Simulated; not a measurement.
# LaAs (P4/mmm): equation of state

How stiff is LaAs in PBE, and what volume does it want? The cell is scaled to several volumes.

All numbers are computed with an electronic-structure code; they aren't measurements. Logs are shortened: lines on timing, memory, paths and dates and some standing lists are left out, and cuts for length are marked.

## Step 1: Starting point

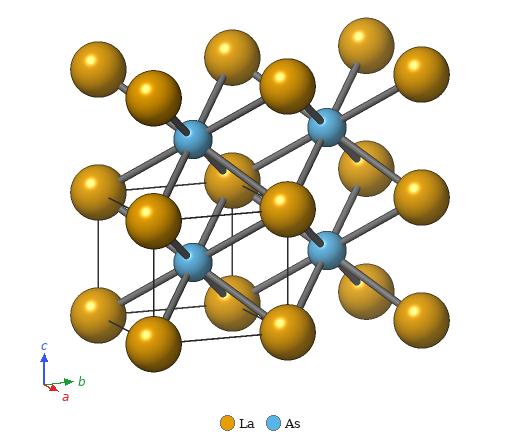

The structure, seen slightly off an axis (lanthanum amber, arsenic blue).

The cell comes from a database or a generator and needn't be the stable form of this composition.

## Step 2: Single point, PBE, 24.24 Å³/atom (volume scaled by 0.94)

The input, input.yaml:

```yaml
crystal:
  lattice:
    - [3.8215427152, 0.0, 0.0]
    - [0.0, 3.8215427152, 0.0]
    - [0.0, 0.0, 3.3195400996]
  atoms:
    - { symbol: La, position: [0.0, 0.0, 0.0] }
    - { symbol: As, position: [0.5, 0.5, 0.5] }
hamiltonian:
  xc: pbe
  pseudopotentials: { kind: paw }
kpoints:
  mp_grid: { grid: [7, 7, 8] }
scf:
  occupations: { method: fermi_dirac, width: 0.05 }
output:
  forces: true
  stress: true
  eigenvalues: true
```

Potentials or basis: built-in PAW.

Run with:

```bash
> dft run input.yaml --threads 2 --pin off --max-ram 5120MiB --backend cpu --events-out ev --progress --plain --runs-dir out
```

Output:

```text
Warning: RAYON_NUM_THREADS=2 ignored (pool sized by the plan → 2); use --threads N
Engine: dft, aarch64-unknown-linux-gnu
Pseudopotentials: kind: paw
Pseudopotential: La, paw, valence charge 11, recommended cutoff 420 eV (normal), La.paw
Pseudopotential: As, paw, valence charge 15, recommended cutoff 420 eV (normal), As.paw
Functional definition: PBE
  parameter kappa = 0.804
  parameter beta = 0.06672455060314922
  exchange = pbe_x(kappa = kappa, mu = beta*pi^2/3)
  correlation = pbe_c(beta = beta)
Crystal: 2 atoms, lattice volume = 48.479 Å³
Basis set: ecut = 420 eV, 931 PW (Γ), exchange–correlation on 54×54×48 points (8 copies of the dense FFT grid, shifted against one another)
Bands: 17, of which v1, the nominal top of the filled ones, is band 13 counted from 1 (12 counted from 0)
Symmetry: 16 space group operations
Space group: P4/mmm (ITA 123), of the structure as read, at distance tolerance 3.6e-5 Å
k-points: 50 of 392
Non-local potential: La, projectors of the file, l = 0: 3, l = 1: 2, l = 2: 2, l = 3: 3
Non-local potential: As, projectors of the file, l = 0: 2, l = 1: 2, l = 2: 3, l = 3: 1
PAW form: soft (Blöchl's): semilocal exchange-correlation on the pseudo side does not see the compensation charge
PAW one-centre angular grid: La, 590 points (default); XC on 64 Gauss nodes
PAW one-centre angular grid: As, 590 points (default); XC on 64 Gauss nodes
Initial density: superposition of atomic densities (neutral atoms: chi_scale 0, normalization atom), corrected by the library's trained network
Initial wavefunctions: pseudopotential atomic-orbital guess
Functional: x = pbe(κ = 0.804, μ = 0.2195149727645171), c = pbe(β = 0.06672455060314922)
SCF iter   1: F=—  HF=-11108.570655 eV  |F-HF|=—  |Δ(HF+E_count)|=         —  Δρ=4.30e-3  dr2=1.14e-2  ethr=1.77e-3  ⟨swp⟩=4.1  Hψ=3451  notcnv=0
preconditioner: auto → Kerker (q_TF=auto, 2.459 Å⁻¹)  [metal: Δε(μ)=0.039 eV  Ē_g=11.063 eV  σ=0.050 eV  W_gap=0.18  n_scr=10 (ndim 8)  ℏωp=20.0 eV  f_vac=0.000  D(μ)=1.12/eV (n_scr^D=6)]
SCF iter   2: F=—  HF=-11108.569357 eV  |F-HF|=—  |Δ(HF+E_count)|=   1.30e-3  Δρ=2.43e-3  dr2=3.29e-3  ethr=4.40e-5  ⟨swp⟩=2.8  Hψ=1775  notcnv=0
SCF iter   3: F=—  HF=-11108.569433 eV  |F-HF|=—  |Δ(HF+E_count)|=   7.55e-5  Δρ=6.69e-4  dr2=3.54e-4  ethr=1.27e-5  ⟨swp⟩=2.0  Hψ=1700  notcnv=0
SCF iter   4: F=—  HF=-11108.569267 eV  |F-HF|=—  |Δ(HF+E_count)|=   1.66e-4  Δρ=3.59e-4  dr2=5.27e-5  ethr=1.36e-6  ⟨swp⟩=2.0  Hψ=1496  notcnv=0
SCF iter   5: F=—  HF=-11108.569308 eV  |F-HF|=—  |Δ(HF+E_count)|=   4.15e-5  Δρ=7.83e-5  dr2=3.45e-6  ethr=2.03e-7  ⟨swp⟩=2.0  Hψ=1505  notcnv=0
SCF iter   6: F=—  HF=-11108.569306 eV  |F-HF|=—  |Δ(HF+E_count)|=   2.54e-6  Δρ=1.90e-5  dr2=1.86e-7  ethr=1.33e-8  ⟨swp⟩=2.0  Hψ=1499  notcnv=0
SCF iter   7: F=-11108.569306 eV  HF=-11108.569306 eV  |F-HF|=3.60e-9  |Δ(HF+E_count)|=   3.03e-8  Δρ=3.72e-6  dr2=8.46e-9  ethr=3.85e-10  ⟨swp⟩=5.1  Hψ=3821  notcnv=0
SCF 1 converged in 7 iterations: F = -11108.569306 eV  dr2 = 8.46e-9
SCF converged after 7 iterations
Free energy (F): -11108.569306 eV
Harris-Foulkes:  -11108.569306 eV  (|F-HF|=3.60e-9)
Internal energy: -11108.560695 eV  (E = F + TS)
E sigma→0 (E₀):  -11108.565001 eV
Entropy (-TS):   -0.008610 eV (-4.305 meV/atom)
Fermi energy:    13.461842 eV
--- Per-component energies (eV) ---
  E_band       = -196.208338
  E_kinetic    = 298.986907
  E_local      = -1944.146724  (includes V_loc(G=0)·N_el)
  E_nonlocal   = -574.198685
  E_hartree    = 1042.539886
  E_xc         = -220.525840
  E_vxc        = -229.559374  (∫ρ·V_xc dr)
  E_paw        = -7252.432503  (= ΣΔE_a)
  E_vpaw       = 167.630077  (= ΣTr[D̂ρ^β])
  E_aug_tail   = 0.000007  (compensation charges beyond the density's cutoff)
  E_ewald      = -2458.783745
  E_smearing   = -0.008610  (= −TS)
  E_closure    = 0.000000  (closes the sum)
  Σ components = -11108.569306   (vs F -11108.569306, Δ=0.00e0)
--- Forces (eV/Å), atoms counted from 1 ---
  atom   1  La     0.00000000     0.00000000     0.00000000
  atom   2  As     0.00000000     0.00000000     0.00000000
  max |Σ_I F_I| component: 7.89e-31 eV/Å
--- Stress (GPa, compression-positive) ---
        4.341056       0.000000       0.000000
        0.000000       4.341056       0.000000
        0.000000       0.000000       5.485863
  P = ⅓ Tr σ = 4.7227 GPa (47.227 kbar)
--- Band table (eV; the first three rows and the last of 50) ---
  k-point 0: bands = ["-21.4736", "-21.4548", "-21.4548", "-21.3983", "-21.3918", "-19.2717", "-2.7604", "-2.7604", "-2.0897", "2.1316", "12.2634", "12.4183", "12.9792", "12.9792", "14.5196", "15.4308", "15.4308"]
  k-point 1: bands = ["-21.4718", "-21.4553", "-21.4553", "-21.3982", "-21.3917", "-19.2358", "-2.7206", "-2.7206", "-2.4745", "2.3963", "12.4137", "12.4784", "12.8556", "12.8556", "14.0372", "15.4279", "15.4279"]
  k-point 2: bands = ["-21.4676", "-21.4566", "-21.4566", "-21.3981", "-21.3916", "-19.1474", "-3.2716", "-2.6222", "-2.6222", "3.0188", "11.0175", "12.4794", "12.4794", "12.8423", "14.8634", "15.4585", "15.4585"]
  k-point 49: bands = ["-21.4602", "-21.4595", "-21.4593", "-21.3995", "-21.3879", "-18.9150", "-3.8388", "-3.0085", "-2.9990", "4.1887", "9.0610", "9.2227", "9.4905", "15.4916", "15.6117", "15.6172", "15.8054"]
```

Wall time 1.3 s (2 threads of Arm Neoverse V2, shared host); peak memory 0.35 GiB.

Results:

| Quantity | Value |
| --- | --- |
| Free energy | -11108.5693 eV |
| Pressure | 4.7 GPa |
| Band gap on the k mesh | none (metal or under the smearing width) |

## Step 3: Single point, PBE, 24.76 Å³/atom (volume scaled by 0.96)

Edit input.yaml of step 2 so:

```diff
@@ -2,5 +2,5 @@
   lattice:
-    - [3.8215427152, 0.0, 0.0]
-    - [0.0, 3.8215427152, 0.0]
-    - [0.0, 0.0, 3.3195400996]
+    - [3.8484558745, 0.0, 0.0]
+    - [0.0, 3.8484558745, 0.0]
+    - [0.0, 0.0, 3.3429179128]
   atoms:
```

Potentials or basis: built-in PAW.

Run with:

```bash
> dft run input.yaml --threads 2 --pin off --max-ram 5120MiB --backend cpu --events-out ev --progress --plain --runs-dir out
```

It took 1.3 s on 2 threads of Arm Neoverse V2, shared host; peak memory 0.35 GiB.

Results (log left out):

```
Free energy            : -11108.5940 eV
Pressure               : 3.0 GPa
Band gap on the k mesh : none (metal or under the smearing width)
```

## Step 4: Single point, PBE, 25.27 Å³/atom (volume scaled by 0.98)

Edit input.yaml of step 3 so:

```diff
@@ -2,5 +2,5 @@
   lattice:
-    - [3.8484558745, 0.0, 0.0]
-    - [0.0, 3.8484558745, 0.0]
-    - [0.0, 0.0, 3.3429179128]
+    - [3.8749977883, 0.0, 0.0]
+    - [0.0, 3.8749977883, 0.0]
+    - [0.0, 0.0, 3.3659732476]
   atoms:
```

Run with:

```bash
> dft run input.yaml --threads 2 --pin off --max-ram 5120MiB --backend cpu --events-out ev --progress --plain --runs-dir out
```

Run time: 1.4 s. Hardware: 2 threads of Arm Neoverse V2, shared host; peak memory 0.35 GiB.

It converged, with:

```
Free energy            : -11108.6082 eV
Pressure               : 1.4 GPa
Band gap on the k mesh : none (metal or under the smearing width)
```

## Step 5: Single point, PBE, 25.79 Å³/atom

Edit input.yaml of step 4 so:

```diff
@@ -2,5 +2,5 @@
   lattice:
-    - [3.8749977883, 0.0, 0.0]
-    - [0.0, 3.8749977883, 0.0]
-    - [0.0, 0.0, 3.3659732476]
+    - [3.901181, 0.0, 0.0]
+    - [0.0, 3.901181, 0.0]
+    - [0.0, 0.0, 3.388717]
   atoms:
@@ -19 +19,5 @@
   eigenvalues: true
+  write_density: true
+  write_potential: true
+  elf: true
+  volumetric_format: npy
```

Run with:

```bash
> dft run input.yaml --threads 2 --pin off --max-ram 5120MiB --backend cpu --events-out ev --progress --plain --runs-dir out
```

It took 1.8 s on 2 threads of Arm Neoverse V2, shared host; peak memory 0.36 GiB.

It converged, with:

```yaml
Free_energy: -11108.6128 eV
Pressure: 0.0 GPa
Band_gap_on_the_k_mesh: none (metal or under the smearing width)
```

## Step 6: Single point, PBE, 26.30 Å³/atom (volume scaled by 1.02)

Edit input.yaml of step 5 so:

```diff
@@ -2,5 +2,5 @@
   lattice:
-    - [3.901181, 0.0, 0.0]
-    - [0.0, 3.901181, 0.0]
-    - [0.0, 0.0, 3.388717]
+    - [3.9270173887, 0.0, 0.0]
+    - [0.0, 3.9270173887, 0.0]
+    - [0.0, 0.0, 3.4111594885]
   atoms:
@@ -19,5 +19 @@
   eigenvalues: true
-  write_density: true
-  write_potential: true
-  elf: true
-  volumetric_format: npy
```

Potentials or basis: built-in PAW.

Run with:

```bash
> dft run input.yaml --threads 2 --pin off --max-ram 5120MiB --backend cpu --events-out ev --progress --plain --runs-dir out
```

Output:

```text
Warning: RAYON_NUM_THREADS=2 ignored (pool sized by the plan → 2); use --threads N
[... 9 set-up lines as earlier in the session ...]
Crystal: 2 atoms, lattice volume = 52.605 Å³
Basis set: ecut = 420 eV, 1043 PW (Γ), exchange–correlation on 54×54×48 points (8 copies of the dense FFT grid, shifted against one another)
Bands: 17, of which v1, the nominal top of the filled ones, is band 13 counted from 1 (12 counted from 0)
[... 1 set-up line as earlier in the session ...]
Space group: P4/mmm (ITA 123), of the structure as read, at distance tolerance 3.7e-5 Å
k-points: 50 of 392
[... 8 set-up lines as earlier in the session ...]
SCF iter   1: F=—  HF=-11108.610982 eV  |F-HF|=—  |Δ(HF+E_count)|=         —  Δρ=4.64e-3  dr2=1.81e-2  ethr=1.77e-3  ⟨swp⟩=4.0  Hψ=3417  notcnv=0
preconditioner: auto → Kerker (q_TF=auto, 2.426 Å⁻¹)  [metal: Δε(μ)=0.094 eV  Ē_g=10.834 eV  σ=0.050 eV  W_gap=0.38  n_scr=10 (ndim 8)  ℏωp=19.2 eV  f_vac=0.000  D(μ)=1.02/eV (n_scr^D=6)]
SCF iter   2: F=—  HF=-11108.608856 eV  |F-HF|=—  |Δ(HF+E_count)|=   2.13e-3  Δρ=2.54e-3  dr2=4.82e-3  ethr=6.97e-5  ⟨swp⟩=2.0  Hψ=1412  notcnv=0
SCF iter   3: F=—  HF=-11108.608686 eV  |F-HF|=—  |Δ(HF+E_count)|=   1.70e-4  Δρ=5.99e-4  dr2=3.00e-4  ethr=1.85e-5  ⟨swp⟩=3.0  Hψ=1681  notcnv=0
SCF iter   4: F=—  HF=-11108.608671 eV  |F-HF|=—  |Δ(HF+E_count)|=   1.53e-5  Δρ=2.97e-4  dr2=4.19e-5  ethr=1.15e-6  ⟨swp⟩=2.0  Hψ=1500  notcnv=0
SCF iter   5: F=—  HF=-11108.608712 eV  |F-HF|=—  |Δ(HF+E_count)|=   4.10e-5  Δρ=6.27e-5  dr2=1.96e-6  ethr=1.61e-7  ⟨swp⟩=2.0  Hψ=1493  notcnv=0
SCF iter   6: F=—  HF=-11108.608713 eV  |F-HF|=—  |Δ(HF+E_count)|=   1.01e-6  Δρ=2.16e-5  dr2=2.35e-7  ethr=7.54e-9  ⟨swp⟩=2.3  Hψ=1466  notcnv=0
SCF iter   7: F=-11108.608713 eV  HF=-11108.608713 eV  |F-HF|=1.62e-9  |Δ(HF+E_count)|=   8.24e-8  Δρ=5.17e-6  dr2=2.23e-8  ethr=3.85e-10  ⟨swp⟩=4.9  Hψ=3670  notcnv=0
SCF 1 converged in 7 iterations: F = -11108.608713 eV  dr2 = 2.23e-8
SCF converged after 7 iterations
Free energy (F): -11108.608713 eV
Harris-Foulkes:  -11108.608713 eV  (|F-HF|=1.62e-9)
Internal energy: -11108.600297 eV  (E = F + TS)
E sigma→0 (E₀):  -11108.604505 eV
Entropy (-TS):   -0.008416 eV (-4.208 meV/atom)
Fermi energy:    12.210765 eV
--- Per-component energies (eV) ---
  E_band       = -228.354517
  E_kinetic    = 295.537580
  E_local      = -2041.779023  (includes V_loc(G=0)·N_el)
  E_nonlocal   = -574.267470
  E_hartree    = 1076.118226
  E_xc         = -219.027034
  E_vxc        = -227.534851  (∫ρ·V_xc dr)
  E_paw        = -7252.438630  (= ΣΔE_a)
  E_vpaw       = 167.453662  (= ΣTr[D̂ρ^β])
  E_aug_tail   = 0.000007  (compensation charges beyond the density's cutoff)
  E_ewald      = -2392.743953
  E_smearing   = -0.008416  (= −TS)
  E_closure    = 0.000000  (closes the sum)
  Σ components = -11108.608713   (vs F -11108.608713, Δ=0.00e0)
--- Forces (eV/Å), atoms counted from 1 ---
  atom   1  La    -0.00000000     0.00000000     0.00000000
  atom   2  As     0.00000000    -0.00000000    -0.00000000
  max |Σ_I F_I| component: 3.16e-30 eV/Å
--- Stress (GPa, compression-positive) ---
       -2.112158      -0.000000       0.000000
       -0.000000      -2.112158       0.000000
        0.000000       0.000000       0.445215
  P = ⅓ Tr σ = -1.2597 GPa (-12.597 kbar)
--- Band table (eV; the first three rows and the last of 50) ---
  k-point 0: bands = ["-22.6785", "-22.6623", "-22.6623", "-22.6100", "-22.6046", "-20.6814", "-4.1875", "-4.1875", "-3.6489", "1.1852", "11.2533", "11.3018", "11.6950", "11.6950", "13.1412", "13.9792", "13.9792"]
  k-point 1: bands = ["-22.6773", "-22.6626", "-22.6626", "-22.6100", "-22.6046", "-20.6546", "-4.1569", "-4.1569", "-3.9429", "1.4023", "11.3015", "11.3918", "11.5921", "11.5921", "12.6715", "13.9820", "13.9820"]
  k-point 2: bands = ["-22.6742", "-22.6635", "-22.6635", "-22.6099", "-22.6045", "-20.5890", "-4.5740", "-4.0817", "-4.0817", "1.9336", "9.8643", "11.2808", "11.2808", "11.7844", "13.4565", "14.0132", "14.0132"]
  k-point 49: bands = ["-22.6689", "-22.6655", "-22.6653", "-22.6108", "-22.6020", "-20.4219", "-5.0717", "-4.3805", "-4.3743", "3.0209", "8.2025", "8.3543", "8.5810", "14.0077", "14.1168", "14.1232", "14.2875"]
```

Wall time 1.4 s (2 threads of Arm Neoverse V2, shared host); peak memory 0.35 GiB.

Results:

* Free energy: -11108.6087 eV
* Pressure: -1.3 GPa
* Band gap on the k mesh: none (metal or under the smearing width)

## Step 7: Single point, PBE, 26.82 Å³/atom (volume scaled by 1.04)

Edit input.yaml of step 6 so:

```diff
@@ -2,5 +2,5 @@
   lattice:
-    - [3.9270173887, 0.0, 0.0]
-    - [0.0, 3.9270173887, 0.0]
-    - [0.0, 0.0, 3.4111594885]
+    - [3.9525182162, 0.0, 0.0]
+    - [0.0, 3.9525182162, 0.0]
+    - [0.0, 0.0, 3.4333104954]
   atoms:
```

Run with:

```bash
> dft run input.yaml --threads 2 --pin off --max-ram 5120MiB --backend cpu --events-out ev --progress --plain --runs-dir out
```

Wall time 1.5 s (2 threads of Arm Neoverse V2, shared host); peak memory 0.35 GiB.

The run converged. Its results:

* Free energy: -11108.5968 eV
* Pressure: -2.4 GPa
* Band gap on the k mesh: none (metal or under the smearing width)

## Step 8: Single point, PBE, 27.33 Å³/atom (volume scaled by 1.06)

Edit input.yaml of step 7 so:

```diff
@@ -2,5 +2,5 @@
   lattice:
-    - [3.9525182162, 0.0, 0.0]
-    - [0.0, 3.9525182162, 0.0]
-    - [0.0, 0.0, 3.4333104954]
+    - [3.9776941702, 0.0, 0.0]
+    - [0.0, 3.9776941702, 0.0]
+    - [0.0, 0.0, 3.4551793048]
   atoms:
```

Run with:

```bash
> dft run input.yaml --threads 2 --pin off --max-ram 5120MiB --backend cpu --events-out ev --progress --plain --runs-dir out
```

Wall time 1.9 s (2 threads of Arm Neoverse V2, shared host); peak memory 0.36 GiB.

The run converged. Its results:

| Quantity | Value |
| --- | --- |
| Free energy | -11108.5779 eV |
| Pressure | -3.5 GPa |
| Band gap on the k mesh | none (metal or under the smearing width) |

## Step 9: Equation of state, PBE

Potentials or basis: built-in PAW.

This step only gathers the single runs of the series.

Results:

```yaml
Equilibrium_volume: 25.79 Å³/atom
Bulk_modulus_at_fixed_shape_and_positions: 67 GPa
Pressure_derivative_of_the_bulk_modulus: 4.1
```

Energy against volume, from the lowest point:
| volume (Å³/atom) | energy (meV/atom) |
| --- | --- |
| 24.240 | 21.74 |
| 24.755 | 9.37 |
| 25.271 | 2.29 |
| 25.787 | 0.00 |
| 26.303 | 2.03 |
| 26.818 | 7.98 |
| 27.334 | 17.45 |

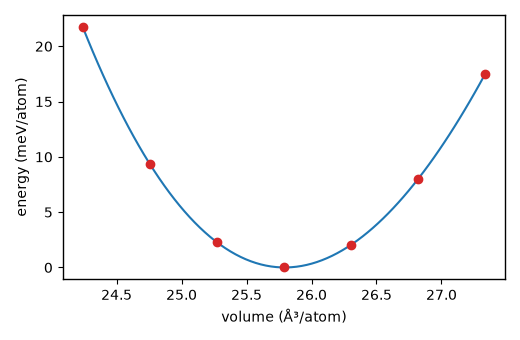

E(V) and its fit.

Caveat: the cell was scaled at fixed shape and fractional positions, which overstates the stiffness of a crystal with free parameters, most of all of layers and chains. Spin-orbit coupling is left out, which matters for the levels of La.
